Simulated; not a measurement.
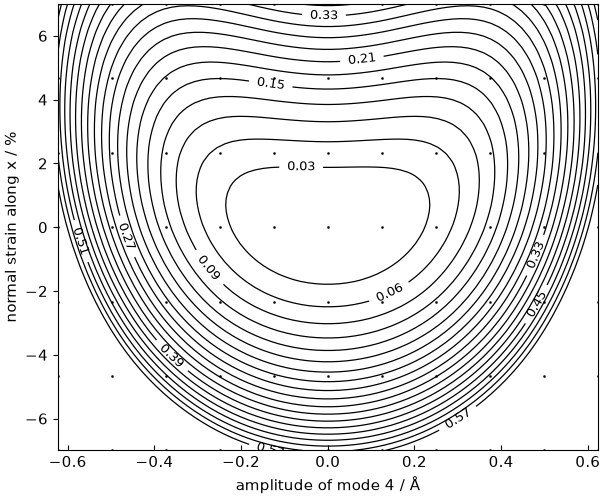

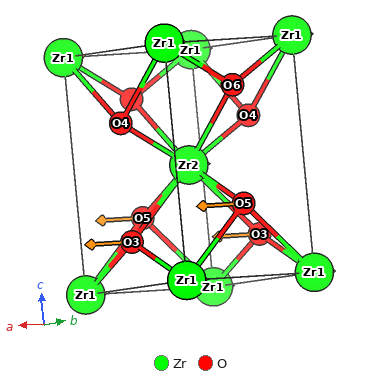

Energy landscape of ZrO₂ (P4_2/nmc, No. 137; 6 atoms in the cell). 
- The energy is mapped over a normal mode and a strain (zone-centre modes of the 6-atom cell of this scan) (x along [1 0 0], y along [0 1 0], z along [0 0 1] of the conventional cell).
- The first coordinate is: amplitude of mode 4 (73 cm⁻¹), largest displacement in the unstrained cell; the second: normal strain along x.
- Nothing is relaxed (the pattern is fixed in fractional coordinates).
- The scan uses an 11 × 7 grid; 42 points were computed and 35 follow by symmetry.
- Points are written as (first, second).
- All energies are given in eV per cell relative to the lowest grid point.
- All numbers below come from DFT PBE, scalar-relativistic, plane waves, PAW. Settings: cutoff 520 eV, k-mesh 6×6×4 in the order of the run's cell vectors, gaussian smearing 0.05 eV, no spin polarisation.

Drawn: contour lines labelled in eV (none above 0.57), dots at the grid points. Between grid points the surface is interpolated. The second picture is the structure at the lowest point

Question: What does the map say about the system?

Answer: The lowest grid point is at (0.000 Å, 0.00 %). No other kind of well shows on this grid. The highest grid point, (−0.623 Å, −7.00 %), lies 1.61 eV above the lowest. The gap on the k-mesh is 4.1 eV at the lowest point and runs from 3.1 to 4.3 eV over the map.

The values on the grid:

```csv
"second ↓, first →",−0.623,−0.498,−0.374,−0.249,−0.125,0.000,0.125,0.249,0.374,0.498,0.623
7.00,0.59,0.39,0.31,0.31,0.35,0.36,0.35,0.31,0.31,0.39,0.59
4.67,0.53,0.29,0.18,0.15,0.16,0.17,0.16,0.15,0.18,0.29,0.53
2.33,0.54,0.26,0.11,0.05,0.04,0.05,0.04,0.05,0.11,0.26,0.54
0.00,0.64,0.32,0.13,0.04,0.01,0.00,0.01,0.04,0.13,0.32,0.64
−2.33,0.84,0.48,0.25,0.12,0.07,0.05,0.07,0.12,0.25,0.48,0.84
−4.67,1.15,0.75,0.49,0.33,0.25,0.22,0.25,0.33,0.49,0.75,1.15
−7.00,1.61,1.17,0.86,0.67,0.57,0.53,0.57,0.67,0.86,1.17,1.61
```

The input of one point:

```yaml
crystal:
  lattice:
    - [3.6208126316, 0.0, 0.0]
    - [0.0, 3.6208126316, 0.0]
    - [0.0, 0.0, 5.28428118]
  atoms:
    - { symbol: Zr, position: [0.0, 0.0, 0.0] }
    - { symbol: Zr, position: [0.5, 0.5, 0.5] }
    - { symbol: O, position: [0.0, 0.5, 0.1925174606] }
    - { symbol: O, position: [0.0, 0.5, 0.6925174606] }
    - { symbol: O, position: [0.5, 0.0, 0.3074825394] }
    - { symbol: O, position: [0.5, 0.0, 0.8074825394] }
basis:
  ecutwfc: 520.0
kpoints:
  mp_grid: { grid: [6, 6, 4] }
hamiltonian:
  xc: pbe
  pseudopotentials: { kind: paw, paw: { folder: soft_1 } }
scf:
  occupations: { method: gaussian, width: 0.05 }
output:
  forces: true
  stress: true
  eigenvalues: true
```

Each point was launched as `dft run input.yaml --threads 2 --pin off --max-ram 4096MiB --backend cpu --events-out ev --progress --plain --runs-dir out`. Time for the 42 points that were run: 8.4 min on 2 threads of Arm Neoverse N1, with other jobs on the host.
